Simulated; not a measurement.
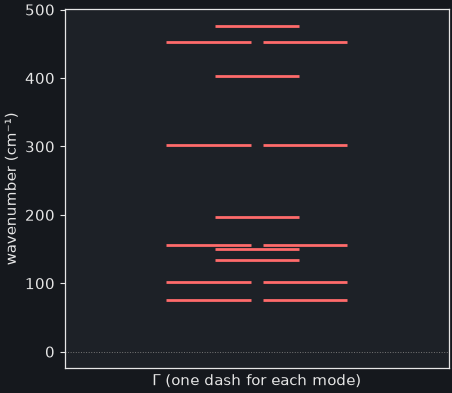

The figure shows the zone-centre optical phonon frequencies (the three acoustic modes are left out) for BiClO, space group P4/nmm (No. 129).

Structure:
```xyz
6
Lattice="3.8508 0.0000 0.0000 0.0000 3.8508 0.0000 0.0000 0.0000 7.1681" Properties=species:S:1:pos:R:3 pbc="T T T"
Bi    1.9254    0.0000    2.3318
Bi    0.0000    1.9254    4.8364
Cl    0.0000    1.9254    1.0384
Cl    1.9254    0.0000    6.1297
O     0.0000    0.0000    3.5841
O     1.9254    1.9254    3.5841
```

Computed with an electronic-structure code: harmonic phonon frequencies at the zone centre with atoms at rest in the given cell, without the long-range term of polar modes, the three translations left out, imaginary frequencies are negative; plane waves with PAW datasets, Γ-centred k mesh. Level: LDA, no spin polarisation.

wave cutoff 420 eV; k mesh 6×6×4; occupations fixed; pressure 0 GPa; phonon method linear response.

**What do the frequencies say about stability?**

No frequency is imaginary, so the structure is stable to these displacements (zone-boundary modes weren't tested here).

**What is the highest frequency?**

The highest mode lies at 476.4 cm⁻¹ (without the field of polar modes).

The computed values:

```
frequency (cm⁻¹)
            75.7
            75.7
           101.4
           101.4
           133.4
           150.1
           156.5
           156.5
           197.6
           302.4
           302.4
           402.7
           452.6
           452.6
           476.4
```

Timing: the LDA phonon run behind this took 18 min of wall time on 2 threads of Intel Xeon at 2.5 GHz (Skylake/Cascade Lake), with a peak memory of 1.5 GiB. The command was `dft run input.yaml --threads 2 --pin off --max-ram 6144MiB --backend cpu --events-out ev --progress --plain --runs-dir out`. The host was shared with other jobs. The program was a development build.
